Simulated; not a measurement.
System: AlN, space group P6_3/mmc (No. 194).

The given structure:
```cif
data_structure
_symmetry_space_group_name_H-M 'P 1'
_symmetry_Int_Tables_number 1
_cell_length_a 3.3121
_cell_length_b 3.3121
_cell_length_c 4.1876
_cell_angle_alpha 90.000
_cell_angle_beta 90.000
_cell_angle_gamma 120.000
_cell_volume 39.78
loop_
_atom_site_label
_atom_site_type_symbol
_atom_site_fract_x
_atom_site_fract_y
_atom_site_fract_z
_atom_site_occupancy
Al1 Al 0.66667 0.33333 0.25000 1
Al2 Al 0.33333 0.66667 0.75000 1
N1 N 0.66667 0.33333 0.75000 1
N2 N 0.33333 0.66667 0.25000 1
```

How it was computed, with an electronic-structure code: plane-wave DFT, no spin polarisation; energies at scaled volumes of the given cell, shape and fractions fixed, counted from the fit's minimum, third-order Birch-Murnaghan fit. Level: r2SCAN.

k mesh 9×9×7; occupations Fermi–Dirac; smearing width 0.05 eV; potentials built-in PAW; wave cutoff 500 eV; density cutoff 2000 eV.

Predict the energy and pressure against volume. The volume takes the values 9.35, 9.55, 9.75, 9.95, 10.14, 10.34, 10.54 Å³/atom.

A third-order Birch–Murnaghan fit gives V0 = 9.72 Å³/atom, B0 = 227 GPa and B′ = 3.9. The energy is 10.45 meV/atom at volume 9.35 Å³/atom and 43.53 meV/atom at 10.54 Å³/atom; the lowest computed point is at volume 9.75 Å³/atom (0.07 meV/atom). The pressure falls from 9.41 GPa at volume 9.35 Å³/atom to −15.80 GPa at 10.54 Å³/atom, and changes sign near 9.72 Å³/atom.

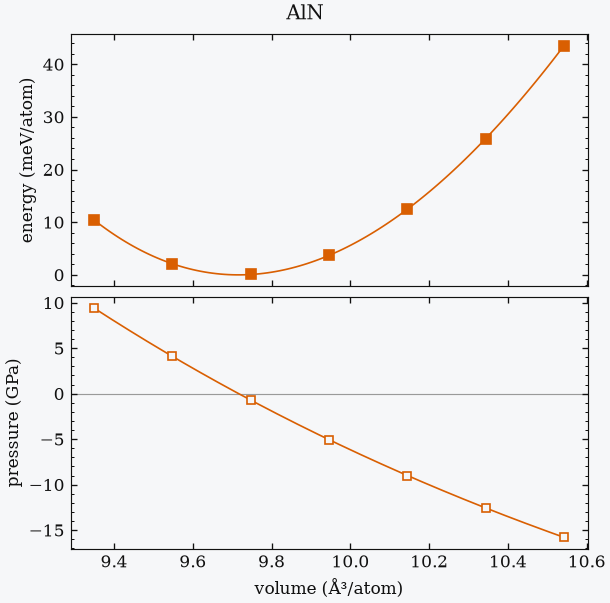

Caveats: the atomic fractions, and in a volume scan the shape, are frozen while scaling, which makes layered, chain and framework solids too stiff.

A run of the r2SCAN equation of state behind this (4 atoms in its input) took 17 s (wall time) on one thread of Intel Xeon at 2.3 GHz. The host was shared, and the program was a development build.
